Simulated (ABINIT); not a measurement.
# Dielectric calculation of AlN (part 2 of 2)

Continued. System: AlN (2 atoms in the cell). Method: Kohn-Sham DFT of a periodic cell, PBEsol, PseudoDojo NC SR PBEsol v0.4 stringent, no spin polarisation (ABINIT 10.8.3); cutoff 1142.88 eV, 4×4×4 k-mesh, fixed occupations. The structure derives from a Materials Project entry.

Geometry of the input (Å; fractional positions):
```
0.0000  2.0220  2.0220
2.0220  0.0000  2.0220
2.0220  2.0220  0.0000
Al 0.5000  0.5000  0.5000
N  0.0000  0.0000  0.0000
```

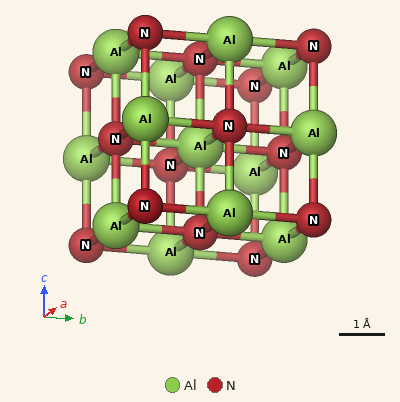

The structure (ball-and-stick view of the cell 4 times as large as that of the calculation, set on its symmetry axes, seen at an oblique angle).

What the program printed, continued
```
 Real(R)+Recip(G) space primitive vectors, cartesian coordinates (Bohr,Bohr^-1):
 R(1)=  0.0000000  3.8209746  3.8209746  G(1)= -0.1308567  0.1308567  0.1308567
 R(2)=  3.8209746  0.0000000  3.8209746  G(2)=  0.1308567 -0.1308567  0.1308567
 R(3)=  3.8209746  3.8209746  0.0000000  G(3)=  0.1308567  0.1308567 -0.1308567
 Unit cell volume ucvol=  1.1157129E+02 bohr^3
 Angles (23,13,12)=  6.00000000E+01  6.00000000E+01  6.00000000E+01 degrees
 setup1 : take into account q-point for computing boxcut.

 getcut: wavevector=  0.0000  0.0000  0.0000  ngfft=  32  32  32
         ecut(hartree)=     42.000   => boxcut(ratio)=   2.02988
--------------------------------------------------------------------------------

 ==>  initialize data related to q vector <==

 The list of irreducible perturbations for this q vector is:
    1)    idir= 1    ipert=   3
    2)    idir= 2    ipert=   3
    3)    idir= 3    ipert=   3

================================================================================

--------------------------------------------------------------------------------
 Perturbation wavevector (in red.coord.)   0.000000  0.000000  0.000000
 Perturbation : derivative vs k along direction   1
 The set of symmetries contains only one element for this perturbation.
 symkpt : not enough symmetry to change the number of k points.

--------------------------------------------------------------------------------

--------------------------------------------------------------------------------

 Initialisation of the first-order wave-functions :
  ireadwf=   0

--- !BeginCycle
iteration_state: {dtset: 2, }
solver: {iscf: -3, nstep: 80, nline: 4, wfoptalg: 0, }
tolerances: {tolwfr: 1.00E-18, }
...

     iter   2DEtotal(Ha)        deltaE(Ha) residm    vres2
-ETOT  1  -16.376647794328     -1.638E+01 4.153E-01 0.000E+00
 ETOT  2  -16.428021721145     -5.137E-02 2.398E-02 0.000E+00
 ETOT  3  -16.428512004394     -4.903E-04 1.321E-04 0.000E+00
 ETOT  4  -16.428519157913     -7.154E-06 8.333E-06 0.000E+00
 ETOT  5  -16.428519288386     -1.305E-07 7.448E-08 0.000E+00
 ETOT  6  -16.428519291096     -2.709E-09 4.909E-09 0.000E+00
 ETOT  7  -16.428519291157     -6.137E-11 5.036E-11 0.000E+00
 ETOT  8  -16.428519291158     -1.453E-12 3.204E-12 0.000E+00
 ETOT  9  -16.428519291158     -4.974E-14 3.642E-14 0.000E+00
 ETOT 10  -16.428519291158      7.105E-15 2.212E-15 0.000E+00
 ETOT 11  -16.428519291158      7.105E-15 2.725E-17 0.000E+00
 ETOT 12  -16.428519291158     -3.553E-15 1.590E-18 0.000E+00
 ETOT 13  -16.428519291158      3.553E-15 9.859E-19 0.000E+00

 At SCF step   13   max residual=  9.86E-19 < tolwfr=  1.00E-18 =>converged.
================================================================================

 ----iterations are completed or convergence reached----

 Mean square residual over all n,k,spin=   50.640E-20; max=  98.587E-20
 dfpt_looppert : ek2=    3.2448354802E+01
          f-sum rule ratio=    1.0014280287E+00 (note : ecutsm/=0)
 Expectation of eigenvalue derivatives (hartree) for nkpt= 128  k points:
  (in case of degenerate eigenvalues, averaged derivative)
 kpt#   1, nband=  4, wtk=  0.00781, kpt= -0.1250 -0.2500  0.0000 (reduced coord)
  -0.05978   -0.16517    0.17470    0.26124
 prteigrs : prtvol=0 or 1, do not print more k-points.

 2DEtotal=   -0.1642851929E+02 Ha. Also 2DEtotal=   -0.447042783881E+03 eV
    (  non-var. 2DEtotal :   -1.6428519290E+01 Ha)

--------------------------------------------------------------------------------
 Perturbation wavevector (in red.coord.)   0.000000  0.000000  0.000000
 Perturbation : derivative vs k along direction   2
 The set of symmetries contains only one element for this perturbation.
 symkpt : not enough symmetry to change the number of k points.

--------------------------------------------------------------------------------

--------------------------------------------------------------------------------

 Initialisation of the first-order wave-functions :
  ireadwf=   0

--- !BeginCycle
iteration_state: {dtset: 2, }
solver: {iscf: -3, nstep: 80, nline: 4, wfoptalg: 0, }
tolerances: {tolwfr: 1.00E-18, }
...

     iter   2DEtotal(Ha)        deltaE(Ha) residm    vres2
-ETOT  1  -16.376647794093     -1.638E+01 4.153E-01 0.000E+00
 ETOT  2  -16.428021720911     -5.137E-02 2.398E-02 0.000E+00
 ETOT  3  -16.428512004159     -4.903E-04 1.321E-04 0.000E+00
 ETOT  4  -16.428519157678     -7.154E-06 8.333E-06 0.000E+00
 ETOT  5  -16.428519288151     -1.305E-07 7.448E-08 0.000E+00
 ETOT  6  -16.428519290861     -2.709E-09 4.909E-09 0.000E+00
 ETOT  7  -16.428519290922     -6.144E-11 5.036E-11 0.000E+00
 ETOT  8  -16.428519290924     -1.435E-12 3.204E-12 0.000E+00
 ETOT  9  -16.428519290924     -2.132E-14 3.642E-14 0.000E+00
 ETOT 10  -16.428519290924      7.105E-15 2.212E-15 0.000E+00
 ETOT 11  -16.428519290924     -2.132E-14 2.725E-17 0.000E+00
 ETOT 12  -16.428519290924      1.066E-14 1.590E-18 0.000E+00
 ETOT 13  -16.428519290924      0.000E+00 9.859E-19 0.000E+00

 At SCF step   13   max residual=  9.86E-19 < tolwfr=  1.00E-18 =>converged.
================================================================================

 ----iterations are completed or convergence reached----

 Mean square residual over all n,k,spin=   50.644E-20; max=  98.587E-20
 dfpt_looppert : ek2=    3.2448354802E+01
          f-sum rule ratio=    1.0014280287E+00 (note : ecutsm/=0)
 Expectation of eigenvalue derivatives (hartree) for nkpt= 128  k points:
  (in case of degenerate eigenvalues, averaged derivative)
 kpt#   1, nband=  4, wtk=  0.00781, kpt= -0.1250 -0.2500  0.0000 (reduced coord)
  -0.29040    0.76509    0.13160    0.16576
 prteigrs : prtvol=0 or 1, do not print more k-points.

 2DEtotal=   -0.1642851929E+02 Ha. Also 2DEtotal=   -0.447042783875E+03 eV
    (  non-var. 2DEtotal :   -1.6428519290E+01 Ha)

--------------------------------------------------------------------------------
 Perturbation wavevector (in red.coord.)   0.000000  0.000000  0.000000
 Perturbation : derivative vs k along direction   3
 The set of symmetries contains only one element for this perturbation.
 symkpt : not enough symmetry to change the number of k points.

--------------------------------------------------------------------------------

--------------------------------------------------------------------------------

 Initialisation of the first-order wave-functions :
  ireadwf=   0

--- !BeginCycle
iteration_state: {dtset: 2, }
solver: {iscf: -3, nstep: 80, nline: 4, wfoptalg: 0, }
tolerances: {tolwfr: 1.00E-18, }
...

     iter   2DEtotal(Ha)        deltaE(Ha) residm    vres2
-ETOT  1  -16.376647793859     -1.638E+01 4.153E-01 0.000E+00
 ETOT  2  -16.428021720676     -5.137E-02 2.398E-02 0.000E+00
 ETOT  3  -16.428512003924     -4.903E-04 1.321E-04 0.000E+00
 ETOT  4  -16.428519157443     -7.154E-06 8.333E-06 0.000E+00
 ETOT  5  -16.428519287917     -1.305E-07 7.448E-08 0.000E+00
 ETOT  6  -16.428519290626     -2.709E-09 4.909E-09 0.000E+00
 ETOT  7  -16.428519290687     -6.138E-11 5.036E-11 0.000E+00
 ETOT  8  -16.428519290689     -1.489E-12 3.204E-12 0.000E+00
 ETOT  9  -16.428519290689     -3.553E-14 3.642E-14 0.000E+00
 ETOT 10  -16.428519290689      0.000E+00 2.212E-15 0.000E+00
 ETOT 11  -16.428519290689     -1.421E-14 2.725E-17 0.000E+00
 ETOT 12  -16.428519290689     -1.066E-14 1.590E-18 0.000E+00
 ETOT 13  -16.428519290689      0.000E+00 9.859E-19 0.000E+00

 At SCF step   13   max residual=  9.86E-19 < tolwfr=  1.00E-18 =>converged.
================================================================================

 ----iterations are completed or convergence reached----

 Mean square residual over all n,k,spin=   50.640E-20; max=  98.587E-20
 dfpt_looppert : ek2=    3.2448354802E+01
          f-sum rule ratio=    1.0014280287E+00 (note : ecutsm/=0)
 Expectation of eigenvalue derivatives (hartree) for nkpt= 128  k points:
  (in case of degenerate eigenvalues, averaged derivative)
 kpt#   1, nband=  4, wtk=  0.00781, kpt= -0.1250 -0.2500  0.0000 (reduced coord)
   0.17509   -0.29996   -0.15315   -0.21350
 prteigrs : prtvol=0 or 1, do not print more k-points.

 2DEtotal=   -0.1642851929E+02 Ha. Also 2DEtotal=   -0.447042783868E+03 eV
    (  non-var. 2DEtotal :   -1.6428519290E+01 Ha)
================================================================================

 ---- first-order wavefunction calculations are completed ----

 Total localisation tensor (bohr^2) in cartesian coordinates
  WARNING : still subject to testing - especially symmetries.
      direction              matrix element
   alpha     beta       real part   imaginary part
     1        1       1.4405969309   -0.0000000000
     1        2       0.7202984655   -0.0000000000
     1        3       0.7202984655   -0.0000000000
     2        1       0.7202984655   -0.0000000000
     2        2       1.4405969309   -0.0000000000
     2        3       0.7202984655   -0.0000000000
     3        1       0.7202984655   -0.0000000000
     3        2       0.7202984655   -0.0000000000
     3        3       1.4405969309   -0.0000000000

 respfn : d/dk was computed, but no 2DTE, so no DDB output.

================================================================================
== DATASET  3 ==================================================================

--- !DatasetInfo
iteration_state: {dtset: 3, }
dimensions: {natom: 2, nkpt: 128, mband: 4, nsppol: 1, nspinor: 1, nspden: 1, mpw: 1456, }
cutoff_energies: {ecut:  42.0, pawecutdg:  -1.0, }
electrons: {nelect:   8.00000000E+00, charge:   0.00000000E+00, occopt:   1.00000000E+00, tsmear:   1.00000000E-02, }
meta: {optdriver: 1, rfelfd: 3, }
...

 mkfilename : getwfk/=0, take file _WFK from output of DATASET   1.

 mkfilename : getddk/=0, take file _1WF from output of DATASET   2.

 Real(R)+Recip(G) space primitive vectors, cartesian coordinates (Bohr,Bohr^-1):
 R(1)=  0.0000000  3.8209746  3.8209746  G(1)= -0.1308567  0.1308567  0.1308567
 R(2)=  3.8209746  0.0000000  3.8209746  G(2)=  0.1308567 -0.1308567  0.1308567
 R(3)=  3.8209746  3.8209746  0.0000000  G(3)=  0.1308567  0.1308567 -0.1308567
 Unit cell volume ucvol=  1.1157129E+02 bohr^3
 Angles (23,13,12)=  6.00000000E+01  6.00000000E+01  6.00000000E+01 degrees
 setup1 : take into account q-point for computing boxcut.

 getcut: wavevector=  0.0000  0.0000  0.0000  ngfft=  32  32  32
         ecut(hartree)=     42.000   => boxcut(ratio)=   2.02988
--------------------------------------------------------------------------------

 ==>  initialize data related to q vector <==

 The list of irreducible perturbations for this q vector is:
    1)    idir= 1    ipert=   4

================================================================================

 The perturbation idir=   2  ipert=   4 is
 symmetric of a previously calculated perturbation.
 So, its SCF calculation is not needed.

 The perturbation idir=   3  ipert=   4 is
 symmetric of a previously calculated perturbation.
 So, its SCF calculation is not needed.

--------------------------------------------------------------------------------
 Perturbation wavevector (in red.coord.)   0.000000  0.000000  0.000000
 Perturbation : homogeneous electric field along direction   1
 The set of symmetries contains only one element for this perturbation.
 symkpt : not enough symmetry to change the number of k points.

--------------------------------------------------------------------------------

--------------------------------------------------------------------------------

 Initialisation of the first-order wave-functions :
  ireadwf=   0

--- !BeginCycle
iteration_state: {dtset: 3, }
solver: {iscf: 7, nstep: 80, nline: 4, wfoptalg: 0, }
tolerances: {tolvrs: 1.00E-09, }
...

     iter   2DEtotal(Ha)        deltaE(Ha) residm    vres2
-ETOT  1  -72.762920907180     -7.276E+01 4.678E+00 5.089E+03
 ETOT  2  -74.201645707580     -1.439E+00 2.332E-01 7.342E+01
 ETOT  3  -74.234003234552     -3.236E-02 3.530E-04 2.080E+00
 ETOT  4  -74.234787816152     -7.846E-04 2.904E-05 2.454E-03
 ETOT  5  -74.234790367224     -2.551E-06 3.277E-07 1.261E-05
 ETOT  6  -74.234790383144     -1.592E-08 1.187E-08 1.324E-06
 ETOT  7  -74.234790383799     -6.554E-10 1.333E-10 1.864E-08
 ETOT  8  -74.234790383809     -1.033E-11 5.384E-12 2.792E-10

 At SCF step    8       vres2   =  2.79E-10 < tolvrs=  1.00E-09 =>converged.
-open ddk wf file :runo_DS2_1WF7
-open ddk wf file :runo_DS2_1WF8
-open ddk wf file :runo_DS2_1WF9
================================================================================

 ----iterations are completed or convergence reached----

 Mean square residual over all n,k,spin=   35.584E-15; max=  53.837E-13

 2DEtotal=   -0.7423479038E+02 Ha. Also 2DEtotal=   -0.202003155402E+04 eV
    (  non-var. 2DEtotal :   -7.4234790339E+01 Ha)
================================================================================

 ---- first-order wavefunction calculations are completed ----

 ==> Compute Derivative Database <==
 The violation of the charge neutrality conditions
 by the effective charges is as follows :
    atom        electric field
 displacement     direction
       1               1       -0.010522        0.000000
       1               2        0.000000        0.000000
       1               3        0.000000        0.000000
       2               1        0.000000        0.000000
       2               2       -0.010522        0.000000
       2               3       -0.000000        0.000000
       3               1       -0.000000        0.000000
       3               2       -0.000000        0.000000
       3               3       -0.010522        0.000000

 Effective charge tensors after
 imposition of the charge neutrality (if requested by user),
 and eventual restriction to some part :
   atom    displacement
         1         1    2.936364E+00   -2.880962E-15   -2.872174E-15
         1         2   -8.260206E-18    2.936364E+00    2.882486E-15
         1         3    8.260206E-18    2.880962E-15    2.936364E+00
         2         1   -2.936364E+00    2.880962E-15    2.872174E-15
         2         2    8.260206E-18   -2.936364E+00   -2.882486E-15
         2         3   -8.260206E-18   -2.880962E-15   -2.936364E+00
 Now, the imaginary part of the dynamical matrix is zeroed

  Dielectric tensor, in cartesian coordinates,
     j1       j2             matrix element
  dir pert dir pert     real part    imaginary part

   1    4   1    4         5.1227994003        -0.0000000000

   2    4   2    4         5.1227994003        -0.0000000000

   3    4   3    4         5.1227994003        -0.0000000000

  Effective charges, in cartesian coordinates,
  (from electric field response)
   if specified in the inputs, charge neutrality has been imposed
     j1       j2             matrix element
  dir pert dir pert     real part    imaginary part

   1    1   1    4         2.9363636614         0.0000000000
   1    2   1    4        -2.9363636614         0.0000000000

   2    1   2    4         2.9363636614         0.0000000000
   2    2   2    4        -2.9363636614         0.0000000000

   3    1   3    4         2.9363636614         0.0000000000
   3    2   3    4        -2.9363636614         0.0000000000

== END DATASET(S) ==============================================================
================================================================================

 -outvars: echo values of variables after computation  --------
            acell      1.0000000000E+00  1.0000000000E+00  1.0000000000E+00 Bohr
           etotal1    -1.2758106587E+01
           etotal2    -1.6428519291E+01
           etotal3    -7.4234790384E+01
            fcart1    -0.0000000000E+00 -0.0000000000E+00 -0.0000000000E+00
                      -0.0000000000E+00 -0.0000000000E+00 -0.0000000000E+00
            fcart3     0.0000000000E+00  0.0000000000E+00  0.0000000000E+00
                       0.0000000000E+00  0.0000000000E+00  0.0000000000E+00
            rprim      0.0000000000E+00  3.8209745967E+00  3.8209745967E+00
                       3.8209745967E+00  0.0000000000E+00  3.8209745967E+00
                       3.8209745967E+00  3.8209745967E+00  0.0000000000E+00
           strten1     1.9090699819E-07  1.9090699819E-07  1.9090699819E-07
                       0.0000000000E+00  0.0000000000E+00  0.0000000000E+00
           strten3     0.0000000000E+00  0.0000000000E+00  0.0000000000E+00
                       0.0000000000E+00  0.0000000000E+00  0.0000000000E+00
           xangst      2.0219726786E+00  2.0219726786E+00  2.0219726786E+00
                       0.0000000000E+00  0.0000000000E+00  0.0000000000E+00
             xred      5.0000000000E-01  5.0000000000E-01  5.0000000000E-01
                       0.0000000000E+00  0.0000000000E+00  0.0000000000E+00
 Calculation completed.
```

File anaddb.abo
```
.Version 10.8.3 of ANADDB
================================================================================

 -outvars_anaddb: echo values of input variables ----------------------

 Flags :
     dieflag         2
 Miscellaneous information :
         asr         1

================================================================================

 read the DDB information and perform some checks

  ==== Info on the Cryst% object ====
 Real(R)+Recip(G) space primitive vectors, cartesian coordinates (Bohr,Bohr^-1):
 R(1)=  0.0000000  3.8209746  3.8209746  G(1)= -0.1308567  0.1308567  0.1308567
 R(2)=  3.8209746  0.0000000  3.8209746  G(2)=  0.1308567 -0.1308567  0.1308567
 R(3)=  3.8209746  3.8209746  0.0000000  G(3)=  0.1308567  0.1308567 -0.1308567
 Unit cell volume ucvol=  1.1157129E+02 bohr^3
 Angles (23,13,12)=  6.00000000E+01  6.00000000E+01  6.00000000E+01 degrees
 Time-reversal symmetry is present
 Reduced atomic positions [iatom, xred, symbol]:
    1)    0.5000000  0.5000000  0.5000000  Al
    2)    0.0000000  0.0000000  0.0000000   N

 DDB file with 3 blocks has been read.

================================================================================

 Dielectric Tensor and Effective Charges

 anaddb : Zero the imaginary part of the Dynamical Matrix at Gamma,
   and impose the ASR on the effective charges

 The violation of the charge neutrality conditions
 by the effective charges is as follows :
    atom        electric field
 displacement     direction
       1               1       -0.010522        0.000000
       1               2       -0.000000        0.000000
       1               3       -0.000000        0.000000
       2               1       -0.000000        0.000000
       2               2       -0.010522        0.000000
       2               3        0.000000        0.000000
       3               1        0.000000        0.000000
       3               2        0.000000        0.000000
       3               3       -0.010522        0.000000

 Effective charge tensors after
 imposition of the charge neutrality (if requested by user),
 and eventual restriction to some part :
   atom    displacement
         1         1    2.936364E+00    5.732255E-17    5.759878E-17
         1         2    5.732255E-17    2.936364E+00   -5.704631E-17
         1         3   -5.732255E-17   -5.732255E-17    2.936364E+00
         2         1   -2.936364E+00   -5.732255E-17   -5.759878E-17
         2         2   -5.732255E-17   -2.936364E+00    5.704631E-17
         2         3    5.732255E-17    5.732255E-17   -2.936364E+00
 Now, the imaginary part of the dynamical matrix is zeroed

================================================================================

 anaddb : the run completed successfully.
```

Key numbers

| quantity | value |
| --- | --- |
| outcome | converged |
| space group (tolerance 0.01 Å) | Fm-3m (225) |
| electrons treated | 8 |
| free energy | −347.1658 eV |
| Fermi energy of the self-consistent step | 9.483 eV |
| pressure | −0.01 GPa |
| largest force (length of the vector) | under 0.001 eV/Å |
| ε∞ (xx, yy, zz) | 5.12, 5.12, 5.12 |
| Born charges (mean of the diagonal) | Al1 (2.94 e); N2 (−2.94 e) |

Remarks

The k-point mesh may be coarse for a cell of this size, so the results may not be converged.

Hardware: one thread of Arm Neoverse V1. The host was shared with other jobs.
